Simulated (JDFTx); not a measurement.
## Run report: BaLiF3, geometry relaxation (part 1 of 2)

System: BaLiF3 (Pm-3m, 5 atoms in the cell).
Method: Kohn-Sham DFT of a periodic cell, r2SCAN, SG15-PBE-1.2, no spin polarisation (JDFTx 1.7.0 (patched build)).

The structure derives from a Materials Project entry.

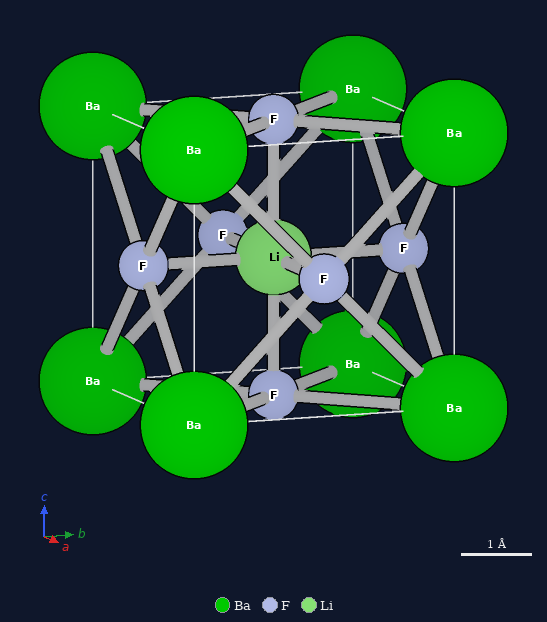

Fig. 1: The input geometry (ball-and-stick view of the cell of the calculation, seen slightly off an axis). An atom can appear more than once, as a periodic image.

**Results in brief**

- outcome: converged
- space group (tolerance 0.01 Å): Pm-3m (221)
- electrons treated: 34
- free energy: −2857.8573 eV
- gap on the k-point mesh: 7.46 eV
- pressure: 0.00 GPa
- final volume: 62.96 Å³
- largest force (length of the vector) at the end: under 0.001 eV/Å
- final cell: a = 3.978 Å, b = 3.978 Å, c = 3.978 Å, α = 90.00°, β = 90.00°, γ = 90.00°
- hardware: 2 threads of Arm Neoverse V2, 24 GiB of memory available, shared host

**Remarks**

Points of doubt noted for this run: coarse mesh; metagga forces on grid.

**Input**
```
lattice \
    7.5373269253     0.0000000000     0.0000000000 \
    0.0000000000     7.5373269253     0.0000000000 \
    0.0000000000     0.0000000000     7.5373269253
coords-type Cartesian
ion Ba     0.0000000000     0.0000000000     0.0000000000 1
ion F      3.7686634627     0.0000000000     3.7686634627 1
ion F      3.7686634627     3.7686634627     0.0000000000 1
ion F      0.0000000000     3.7686634627     3.7686634627 1
ion Li     3.7686634627     3.7686634627     3.7686634627 1

ion-species pseudo/Ba.upf
ion-species pseudo/F.upf
ion-species pseudo/Li.upf
elec-cutoff 50 400
elec-ex-corr mgga-x-r2scan mgga-c-r2scan
kpoint-folding 3 3 3
elec-smearing Fermi 0.0018374661
elec-n-bands 24
electronic-SCF nIterations 100 energyDiffThreshold 1e-09
electronic-minimize nIterations 30 energyDiffThreshold 1e-7
forces-output-coords Cartesian
lattice-minimize nIterations 40 energyDiffThreshold 1e-6

dump-name run.$VAR
dump End Ecomponents EigStats BandEigs Kpoints Forces Stress ElecDensity KEdensity
```

Launched with:
```bash
jdftx -c 2 -i BaLiF3.in -o BaLiF3.out
```

**Log**
```
*************** JDFTx 1.7.0 (patched build) ***************

Input parsed successfully to the following command list (including defaults):
[... the input with its defaults ...]

---------- Setting up symmetries ----------

Found 48 point-group symmetries of the bravais lattice
Found 48 space-group symmetries with basis
Applied RMS atom displacement 4.24264e-11 bohrs to make symmetries exact.

---------- Initializing the Grid ----------
R =
[      7.53733            0            0  ]
[            0      7.53733            0  ]
[            0            0      7.53733  ]
unit cell volume = 428.205
G =
[   0.833609          0          0  ]
[          0   0.833609          0  ]
[          0          0   0.833609  ]
Minimum fftbox size, Smin = [  68  68  68  ]
Chosen fftbox size, S = [  70  70  70  ]

---------- Initializing tighter grid for wavefunction operations ----------
R =
[      7.53733            0            0  ]
[            0      7.53733            0  ]
[            0            0      7.53733  ]
unit cell volume = 428.205
G =
[   0.833609          0          0  ]
[          0   0.833609          0  ]
[          0          0   0.833609  ]
Minimum fftbox size, Smin = [  48  48  48  ]
Chosen fftbox size, S = [  48  48  48  ]

---------- Exchange Correlation functional ----------
Initialized LibXC exchange functional 'Re-regularized SCAN exchange by Furness et al'
Initialized LibXC correlation functional 'Re-regularized SCAN correlation by Furness et al'

---------- Setting up pseudopotentials ----------
Width of ionic core gaussian charges (only for fluid interactions / plotting) set to 0

Reading pseudopotential file 'pseudo/Ba.upf':
  'Ba' pseudopotential, 'PBE' functional
  Generated using ONCVPSP code by D. R. Hamann
  10 valence electrons, 0 orbitals, 8 projectors, 602 radial grid points, with lMax = 3
  Core radius for overlap checks: 2.54 bohrs.

Reading pseudopotential file 'pseudo/F.upf':
  'F' pseudopotential, 'PBE' functional
  Generated using ONCVPSP code by D. R. Hamann
  7 valence electrons, 0 orbitals, 4 projectors, 602 radial grid points, with lMax = 1
  Core radius for overlap checks: 1.46 bohrs.

Reading pseudopotential file 'pseudo/Li.upf':
  'Li' pseudopotential, 'PBE' functional
  Generated using ONCVPSP code by D. R. Hamann
  3 valence electrons, 0 orbitals, 4 projectors, 602 radial grid points, with lMax = 1
  Core radius for overlap checks: 1.63 bohrs.

Initialized 3 species with 5 total atoms.

Folded 1 k-points by 3x3x3 to 27 k-points.

---------- Setting up k-points, bands, fillings ----------
Reduced to 4 k-points under symmetry.
Computing the number of bands and number of electrons
Calculating initial fillings.
nElectrons:  34.000000   nBands: 24   nStates: 4

----- Setting up reduced wavefunction bases (one per k-point) -----
average nbasis = 7228.407 , ideal nbasis = 7231.045

---------- Setting up ewald sum ----------
Optimum gaussian width for ewald sums = 2.299495 bohr.
Real space sum over 729 unit cells with max indices [  4  4  4  ]
Reciprocal space sum over 2197 terms with max indices [  6  6  6  ]

---------- Allocating electronic variables ----------
Initializing wave functions:  (No orbitals for LCAO)  bandwidth-limited random numbers

--------- Lattice Minimization ---------

Setting the auxilliary hamiltonian equal to the subspace hamiltonian.

-------- Electronic minimization -----------
Will mix electronic and kinetic density at each iteration.
	FillingsUpdate:  mu: +0.783190448  nElectrons: 34.000000
	FillingsUpdate:  mu: +0.128490196  nElectrons: 34.000000
SCF: Cycle:  0   F: -99.927121893552822   dF: -3.273e+01   |Residual|: 9.310e+00   |deigs|: 1.241e+00
	FillingsUpdate:  mu: +0.087858680  nElectrons: 34.000000
SCF: Cycle:  1   F: -100.230106177756952   dF: -3.030e-01   |Residual|: 1.440e+01   |deigs|: 2.776e-01
	FillingsUpdate:  mu: +0.151237816  nElectrons: 34.000000
SCF: Cycle:  2   F: -98.352531313636860   dF: +1.878e+00   |Residual|: 2.377e+01   |deigs|: 3.844e-01
	FillingsUpdate:  mu: +0.322875004  nElectrons: 34.000000
SCF: Cycle:  3   F: +82.100863214107335   dF: +1.805e+02   |Residual|: 4.700e+01   |deigs|: 8.930e+00
	FillingsUpdate:  mu: -19.485501412  nElectrons: 34.000000
SCF: Cycle:  4   F: +478.635136375307809   dF: +3.965e+02   |Residual|: 9.636e+01   |deigs|: 1.715e+02
	FillingsUpdate:  mu: -1.158140897  nElectrons: 34.000000
SCF: Cycle:  5   F: +187.345545013972384   dF: -2.913e+02   |Residual|: 5.431e+01   |deigs|: 1.788e+02
	FillingsUpdate:  mu: +0.567750533  nElectrons: 34.000000
SCF: Cycle:  6   F: +30.784045862221333   dF: -1.566e+02   |Residual|: 2.786e+01   |deigs|: 3.092e+00
	FillingsUpdate:  mu: -20095.628844725  nElectrons: 34.000000
SCF: Cycle:  7   F: +563.308209653294170   dF: +5.325e+02   |Residual|: 1.142e+02   |deigs|: 3.530e+04
	FillingsUpdate:  mu: -203.555793179  nElectrons: 34.000000
SCF: Cycle:  8   F: +754.941575247695482   dF: +1.916e+02   |Residual|: 1.430e+02   |deigs|: 3.508e+04
	FillingsUpdate:  mu: +6.304798211  nElectrons: 34.000000
SCF: Cycle:  9   F: +375.058703153697479   dF: -3.799e+02   |Residual|: 5.362e+01   |deigs|: 2.157e+02
	FillingsUpdate:  mu: -59.011162938  nElectrons: 34.000000
SCF: Cycle: 10   F: +722.497675684412229   dF: +3.474e+02   |Residual|: 1.402e+02   |deigs|: 6.230e+01
	FillingsUpdate:  mu: +3.719020672  nElectrons: 34.000000
SCF: Cycle: 11   F: -12.067750818114988   dF: -7.346e+02   |Residual|: 1.409e+01   |deigs|: 8.018e+01
	FillingsUpdate:  mu: +0.617888143  nElectrons: 34.000000
SCF: Cycle: 12   F: -92.068859144988423   dF: -8.000e+01   |Residual|: 4.435e+00   |deigs|: 2.684e+00
	FillingsUpdate:  mu: -0.017654664  nElectrons: 34.000000
SCF: Cycle: 13   F: -102.238032169603599   dF: -1.017e+01   |Residual|: 8.614e+00   |deigs|: 4.882e-01
	FillingsUpdate:  mu: -0.071528962  nElectrons: 34.000000
SCF: Cycle: 14   F: -102.465921609065873   dF: -2.279e-01   |Residual|: 1.039e+01   |deigs|: 1.428e-01
	FillingsUpdate:  mu: -0.079305692  nElectrons: 34.000000
SCF: Cycle: 15   F: -102.329373529328052   dF: +1.365e-01   |Residual|: 1.066e+01   |deigs|: 2.382e-02
	FillingsUpdate:  mu: -0.080789234  nElectrons: 34.000000
SCF: Cycle: 16   F: -102.306963450020234   dF: +2.241e-02   |Residual|: 1.115e+01   |deigs|: 7.580e-03
	FillingsUpdate:  mu: -0.080727760  nElectrons: 34.000000
SCF: Cycle: 17   F: -102.232307109267566   dF: +7.466e-02   |Residual|: 1.151e+01   |deigs|: 7.338e-03
	FillingsUpdate:  mu: -0.080843354  nElectrons: 34.000000
SCF: Cycle: 18   F: -102.153503485599657   dF: +7.880e-02   |Residual|: 1.165e+01   |deigs|: 8.551e-03
	FillingsUpdate:  mu: -0.080434834  nElectrons: 34.000000
SCF: Cycle: 19   F: -102.122708002352155   dF: +3.080e-02   |Residual|: 1.175e+01   |deigs|: 3.041e-03
	FillingsUpdate:  mu: -0.078005172  nElectrons: 34.000000
SCF: Cycle: 20   F: -101.799486362622801   dF: +3.232e-01   |Residual|: 1.259e+01   |deigs|: 3.746e-02
	FillingsUpdate:  mu: -0.074842145  nElectrons: 34.000000
SCF: Cycle: 21   F: -101.488933060926882   dF: +3.106e-01   |Residual|: 1.372e+01   |deigs|: 3.020e-02
	FillingsUpdate:  mu: -0.052039152  nElectrons: 34.000000
SCF: Cycle: 22   F: -101.164641165020356   dF: +3.243e-01   |Residual|: 1.599e+01   |deigs|: 4.473e-02
	FillingsUpdate:  mu: +0.367435273  nElectrons: 34.000000
SCF: Cycle: 23   F: -104.496788831423530   dF: -3.332e+00   |Residual|: 3.717e+00   |deigs|: 5.664e-01
	FillingsUpdate:  mu: +0.033654500  nElectrons: 34.000000
SCF: Cycle: 24   F: -104.534963649891338   dF: -3.817e-02   |Residual|: 5.792e+00   |deigs|: 2.331e-01
	FillingsUpdate:  mu: +0.236875344  nElectrons: 34.000000
SCF: Cycle: 25   F: -105.017905974621911   dF: -4.829e-01   |Residual|: 4.786e-01   |deigs|: 1.477e-01
	FillingsUpdate:  mu: +0.238604296  nElectrons: 34.000000
SCF: Cycle: 26   F: -105.013712923657394   dF: +4.193e-03   |Residual|: 9.293e-01   |deigs|: 9.233e-03
	FillingsUpdate:  mu: +0.216460157  nElectrons: 34.000000
SCF: Cycle: 27   F: -105.023989924230918   dF: -1.028e-02   |Residual|: 1.043e-01   |deigs|: 1.568e-02
	FillingsUpdate:  mu: +0.220032853  nElectrons: 34.000000
SCF: Cycle: 28   F: -105.024167658515140   dF: -1.777e-04   |Residual|: 5.540e-02   |deigs|: 3.527e-03
	FillingsUpdate:  mu: +0.217325662  nElectrons: 34.000000
SCF: Cycle: 29   F: -105.024256293179221   dF: -8.863e-05   |Residual|: 2.624e-02   |deigs|: 2.109e-03
	FillingsUpdate:  mu: +0.217932256  nElectrons: 34.000000
SCF: Cycle: 30   F: -105.024275158794723   dF: -1.887e-05   |Residual|: 5.627e-03   |deigs|: 6.885e-04
	FillingsUpdate:  mu: +0.218235436  nElectrons: 34.000000
SCF: Cycle: 31   F: -105.024279055612325   dF: -3.897e-06   |Residual|: 3.385e-03   |deigs|: 3.126e-04
	FillingsUpdate:  mu: +0.218061773  nElectrons: 34.000000
SCF: Cycle: 32   F: -105.024281227617536   dF: -2.172e-06   |Residual|: 4.542e-04   |deigs|: 3.217e-04
	FillingsUpdate:  mu: +0.218083043  nElectrons: 34.000000
SCF: Cycle: 33   F: -105.024282611446367   dF: -1.384e-06   |Residual|: 5.588e-04   |deigs|: 1.832e-04
	FillingsUpdate:  mu: +0.218082448  nElectrons: 34.000000
SCF: Cycle: 34   F: -105.024283264079571   dF: -6.526e-07   |Residual|: 7.202e-05   |deigs|: 1.330e-04
	FillingsUpdate:  mu: +0.218081492  nElectrons: 34.000000
SCF: Cycle: 35   F: -105.024283942343047   dF: -6.783e-07   |Residual|: 1.937e-04   |deigs|: 3.046e-04
	FillingsUpdate:  mu: +0.218079514  nElectrons: 34.000000
SCF: Cycle: 36   F: -105.024284122562733   dF: -1.802e-07   |Residual|: 1.900e-04   |deigs|: 1.148e-04
	FillingsUpdate:  mu: +0.218068969  nElectrons: 34.000000
SCF: Cycle: 37   F: -105.024284305462288   dF: -1.829e-07   |Residual|: 1.700e-04   |deigs|: 1.370e-04
	FillingsUpdate:  mu: +0.218062374  nElectrons: 34.000000
SCF: Cycle: 38   F: -105.024284352022548   dF: -4.656e-08   |Residual|: 2.108e-04   |deigs|: 4.654e-05
	FillingsUpdate:  mu: +0.218067308  nElectrons: 34.000000
SCF: Cycle: 39   F: -105.024284401623476   dF: -4.960e-08   |Residual|: 2.725e-04   |deigs|: 5.298e-05
	FillingsUpdate:  mu: +0.218067507  nElectrons: 34.000000
SCF: Cycle: 40   F: -105.024284415534055   dF: -1.391e-08   |Residual|: 1.779e-04   |deigs|: 1.895e-05
	FillingsUpdate:  mu: +0.218067901  nElectrons: 34.000000
SCF: Cycle: 41   F: -105.024284428983094   dF: -1.345e-08   |Residual|: 2.147e-04   |deigs|: 3.455e-05
	FillingsUpdate:  mu: +0.218063461  nElectrons: 34.000000
SCF: Cycle: 42   F: -105.024284433624928   dF: -4.642e-09   |Residual|: 1.027e-04   |deigs|: 1.528e-05
	FillingsUpdate:  mu: +0.218061650  nElectrons: 34.000000
SCF: Cycle: 43   F: -105.024284436969936   dF: -3.345e-09   |Residual|: 3.934e-05   |deigs|: 2.756e-05
	FillingsUpdate:  mu: +0.218059032  nElectrons: 34.000000
SCF: Cycle: 44   F: -105.024284438309323   dF: -1.339e-09   |Residual|: 1.485e-05   |deigs|: 1.003e-05
	FillingsUpdate:  mu: +0.218059544  nElectrons: 34.000000
SCF: Cycle: 45   F: -105.024284439555743   dF: -1.246e-09   |Residual|: 7.378e-06   |deigs|: 1.122e-05
	FillingsUpdate:  mu: +0.218058861  nElectrons: 34.000000
SCF: Cycle: 46   F: -105.024284439897144   dF: -3.414e-10   |Residual|: 2.575e-06   |deigs|: 4.326e-06
	FillingsUpdate:  mu: +0.218059105  nElectrons: 34.000000
SCF: Cycle: 47   F: -105.024284440242454   dF: -3.453e-10   |Residual|: 4.975e-06   |deigs|: 5.264e-06
SCF: Converged (|Delta E|<1.000000e-09 for 2 iters).

Setting wave functions to eigenvectors of Hamiltonian
# Lattice vectors:
R =
[      7.53733            0            0  ]
[            0      7.53733            0  ]
[            0            0      7.53733  ]
unit cell volume = 428.205

# Strain tensor in Cartesian coordinates:
[            0            0            0  ]
[            0            0            0  ]
[            0            0            0  ]

# Stress tensor in Cartesian coordinates [Eh/a0^3]:
[  2.09778e-05            0            0  ]
[            0  2.09778e-05            0  ]
[            0            0  2.09778e-05  ]

# Ionic positions in cartesian coordinates:
ion Ba   0.000000000030000   0.000000000030000   0.000000000030000 1
ion F   3.768663462680001   0.000000000030000   3.768663462680001 1
ion F   3.768663462680001   3.768663462680001   0.000000000030000 1
ion F   0.000000000030000   3.768663462680001   3.768663462680001 1
ion Li   3.768663462680001   3.768663462680001   3.768663462680001 1

# Forces in Cartesian coordinates:
force Ba   0.000000000000000  -0.000000000000000   0.000000000000000 1
force F   0.000000000000000  -0.000000000000000   0.000000000000000 1
force F   0.000000000000000   0.000000000000000   0.000000000000000 1
force F   0.000000000000000   0.000000000000000  -0.000000000000000 1
force Li   0.000000000000000   0.000000000000000  -0.000000000000000 1

# Energy components:
   Eewald =      -79.7678121707548371
       EH =       25.6516430211635615
     Eloc =      -81.5254335880104577
      Enl =       -8.8772915898340319
      Exc =      -19.5947886973579060
       KE =       59.0893985845512049
-------------------------------------
     Etot =     -105.0242844402424538
       TS =        0.0000000000000001
-------------------------------------
        F =     -105.0242844402424538

LatticeMinimize: Iter:   0  F: -105.024284440242454  |grad|_K:  2.064e-03

-------- Electronic minimization -----------
Will mix electronic and kinetic density at each iteration.
	FillingsUpdate:  mu: +0.218059105  nElectrons: 34.000000
	FillingsUpdate:  mu: +0.218589377  nElectrons: 34.000000
SCF: Cycle:  0   F: -105.024285812278407   dF: -5.879e-07   |Residual|: 1.218e-02   |deigs|: 2.587e-06
	FillingsUpdate:  mu: +0.218227131  nElectrons: 34.000000
SCF: Cycle:  1   F: -105.024288395850007   dF: -2.584e-06   |Residual|: 2.836e-03   |deigs|: 2.468e-04
	FillingsUpdate:  mu: +0.218200350  nElectrons: 34.000000
SCF: Cycle:  2   F: -105.024288533286949   dF: -1.374e-07   |Residual|: 5.308e-04   |deigs|: 3.730e-05
	FillingsUpdate:  mu: +0.218238581  nElectrons: 34.000000
SCF: Cycle:  3   F: -105.024288572188937   dF: -3.890e-08   |Residual|: 2.595e-04   |deigs|: 3.048e-05
	FillingsUpdate:  mu: +0.218254912  nElectrons: 34.000000
SCF: Cycle:  4   F: -105.024288576699263   dF: -4.510e-09   |Residual|: 1.168e-04   |deigs|: 1.339e-05
	FillingsUpdate:  mu: +0.218244474  nElectrons: 34.000000
SCF: Cycle:  5   F: -105.024288577265509   dF: -5.662e-10   |Residual|: 1.543e-04   |deigs|: 7.359e-06
	FillingsUpdate:  mu: +0.218250539  nElectrons: 34.000000
SCF: Cycle:  6   F: -105.024288577912102   dF: -6.466e-10   |Residual|: 1.902e-05   |deigs|: 4.174e-06
SCF: Converged (|Delta E|<1.000000e-09 for 2 iters).

Setting wave functions to eigenvectors of Hamiltonian
LatticeMinimize: 	Wolfe criterion not satisfied: alpha: 1  (E-E0)/|gdotd0|: -0.97106  gdotd/gdotd0: 0.937904 (taking cubic step)
```
